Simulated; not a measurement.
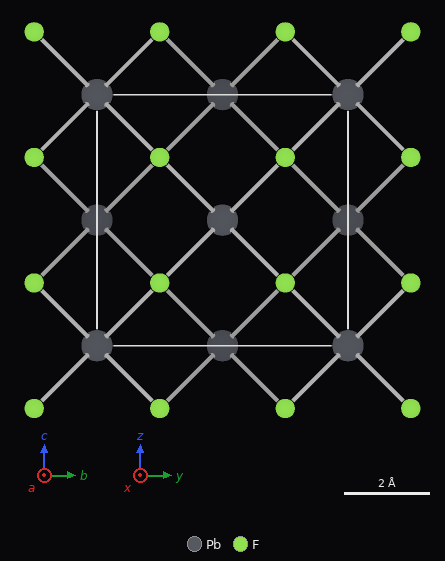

Solid PbF2 (Fm-3m): the cell is strained in shear in the yz plane, with the atoms kept at their fractional coordinates. x, y and z are the Cartesian axes of the input. The picture shows the reference cell. The picture is a ball-and-stick view of the conventional cell (4 times the calculation's cell), seen along the a axis. Lengths and directions refer to the drawn axes.

The calculation used DFT r2SCAN, scalar-relativistic, plane waves, PAW. Set-up: plane-wave cutoff 500 eV; k-point mesh 8 × 8 × 8; occupations gaussian; smearing width 0.05 eV; no spin polarisation. Energies (free energies at the smearing named) are counted from the cell as listed in its source, which wasn't relaxed.

Input file:
```yaml
crystal:
  lattice:
    - [0.0, 2.96985, 2.96985]
    - [2.96985, 0.0, 2.96985]
    - [2.96985, 2.96985, 0.0]
  atoms:
    - { symbol: Pb, position: [0.0, 0.0, 0.0] }
    - { symbol: F, position: [0.25, 0.25, 0.25] }
    - { symbol: F, position: [0.75, 0.75, 0.75] }
basis:
  ecutwfc: 500
kpoints:
  mp_grid: { grid: [8, 8, 8] }
hamiltonian:
  xc: r2scan
scf:
  occupations: { method: gaussian, width: 0.05 }
output:
  forces: true
  stress: true
  eigenvalues: true
```

Run as
```bash
dft run input.yaml --threads 1 --pin off --max-ram 2560MiB --backend cpu --events-out ev --progress --plain --runs-dir out
```

Predict the energy profile (the strain: −0.0600, −0.0450, −0.0300, −0.0150, 0.0000, 0.0075, 0.0150, 0.0225, 0.0300, 0.0375, 0.0450, 0.0525, 0.0600).

Answer.
```
engineering shear strain  ΔE (meV/atom)
                 −0.0600           6.28
                 −0.0450           3.52
                 −0.0300           1.56
                 −0.0150           0.38
                  0.0000           0.00
                  0.0075           0.09
                  0.0150           0.38
                  0.0225           0.87
                  0.0300           1.56
                  0.0375           2.44
                  0.0450           3.52
                  0.0525           4.80
                  0.0600           6.28
```

Points that are alike by symmetry were computed once.

The lowest computed point lies at the strain 0.00 (0.00 meV/atom). At the ends of the scan the energy is 6.28 meV/atom (−0.06) and 6.28 meV/atom (0.06). The unrelaxed reference is under a pressure of −0.7 GPa. The distortion takes the space group from Fm-3m to Immm. At the strain −0.06 the cell of the drawing goes b 5.940 → 5.942 Å, c 5.940 → 5.942 Å, α 90.0° → 93.4°.

Timing: 8 of the runs behind this (r2SCAN single point; inputs of 3 atoms) took 4.9 to 7.9 s of wall time each (median 6.3 s), on one thread of Arm Neoverse V1 or virtual AMD Turin (Zen 5). The hosts were shared, so the times are rough. The program was a development build.
